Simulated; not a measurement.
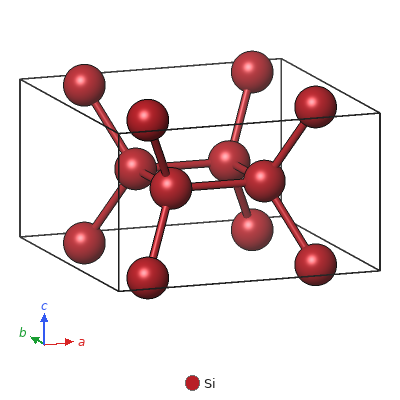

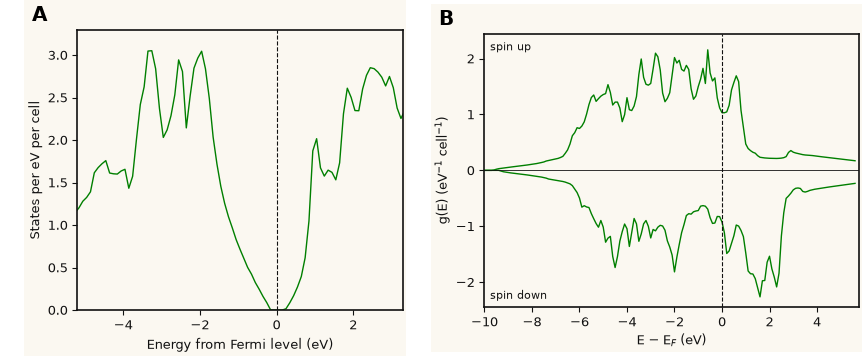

The first picture shows a structure, the second two computed total densities of states of different materials (energies from the Fermi level, put mid-gap where there is a gap). The structure was calculated with DFT r2SCAN, scalar-relativistic, plane waves, PAW, no spin polarisation.

### Which plot belongs to the structure shown?

A. The structure is Si, space group I4/mmm (No. 139), 4 atoms in the cell, and the calculation gives a gap of 0.4 eV. The other plot: B is MnIr, space group P4/mmm, 2 atoms in the cell (PBEsol, metal).

Run times: of two timed runs behind this, the shorter took 79 s of wall time and the longer 4.4 min, on one thread of Intel Xeon at 2.5 GHz (Skylake/Cascade Lake), where recorded. Some shared hosts; development build.
